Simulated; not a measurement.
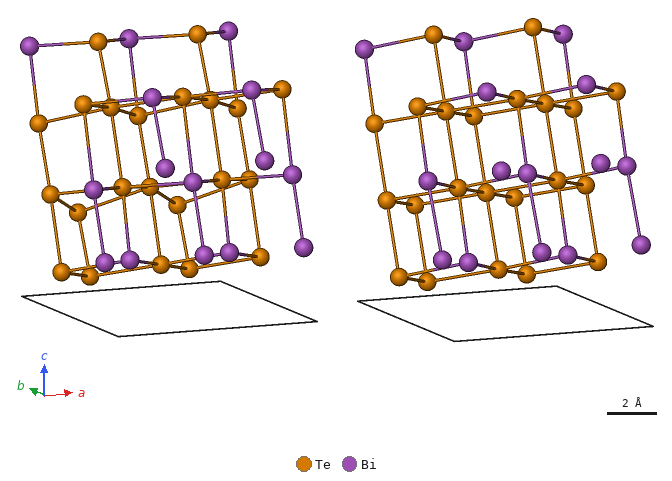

Two geometries of a slab of composition Bi₂Te₃ (cut from the R-3m phase), drawn at one scale. One is the start of a relaxation, the other its converged end. A ball-and-stick model of the 2 × 1 repeat of the cell, outlined in the plane, without the vacuum, seen slightly off an axis.

The calculation used DFT PBE, scalar-relativistic, plane waves, PAW. Set-up: plane-wave cutoff 420 eV; k-point mesh 8 × 4 × 1; occupations gaussian; smearing width 0.1 eV; no spin polarisation; dipole correction; atoms relaxed in a fixed cell; force threshold 0.02 eV/Å; at most 60 steps.

**Which geometry has the lower energy?**

The left one is the relaxed one. The slab is the (0 1 2) face of Bi2Te3. A Bi atom moves most relative to the structure's centre: 0.38 Å at 27° to the normal (−c side). By element the largest moves are Bi 0.38 Å, Te 0.34 Å. The cell stays as it was. Among the contacts that change: Te–Te 3.272 → 2.780 Å, Bi–Te 3.141 → 3.576 Å, Te–Te 3.272 → 2.869 Å, Bi–Te 3.141 → 3.530 Å. Bond angles that change, for instance: Te–Te–Bi 91.6° → 101.7°, Te–Te–Bi 176.8° → 169.3°, Te–Te–Te 180.0° → 173.6°. The energy falls by 0.979 eV per cell of the calculation in 6 accepted moves (7 points after the start). Largest force component: 0.9 eV/Å at the start, 0.017 eV/Å at the end. 1 step only repeated the SCF at the same geometry. The run took 7.1 min on 8 threads of Arm Neoverse V1, on a shared host, peak memory 6.2 GiB.
